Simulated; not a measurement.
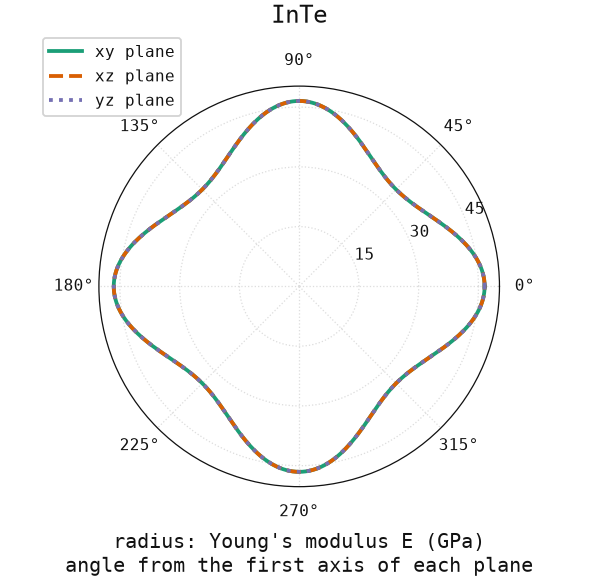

The picture above shows the Young's modulus as a function of direction in the xy, xz and yz planes for InTe, space group Fm-3m (No. 225).

Structure:
```
CELL_PARAMETERS angstrom
0.00000 3.14804 3.14804
3.14804 0.00000 3.14804
3.14804 3.14804 0.00000
ATOMIC_POSITIONS crystal
In 0.00000 0.00000 0.00000
Te 0.50000 0.50000 0.50000
```

Computed with an electronic-structure code: elastic stress-strain coefficients at zero temperature from small strains of the given cell, Voigt order xx yy zz yz xz xy, Cartesian axes of the cell vectors; plane waves with PAW datasets, Γ-centred k mesh. Level: PBE, no spin polarisation.

| setting | value |
| --- | --- |
| wave cutoff | 420 eV |
| k mesh | 16×16×16 |
| occupations | Fermi–Dirac |
| smearing width | 0.15 eV |
| ions | relaxed |
| strain amplitude | 0.005 |

How anisotropic is Young's modulus?

Answer. Over all directions E runs from 32 to 47 GPa, a ratio of 1.47.

What is E along the Cartesian axes and along their diagonal?

Answer. E is 47 GPa along x, y and z alike, and 32 GPa along the body diagonal x + y + z.

Keep in mind: metal sensitive to the k mesh.

Run time: the PBE elastic-constant run behind this (2 atoms in its input) needed 4.6 min of wall time on one thread of Arm Neoverse V2, with a peak memory of 0.87 GiB. The command was `dft run input.yaml --threads 1 --pin off --max-ram 2560MiB --backend cpu --events-out ev --progress --plain --runs-dir out`. The host was shared, and the program was a development build.
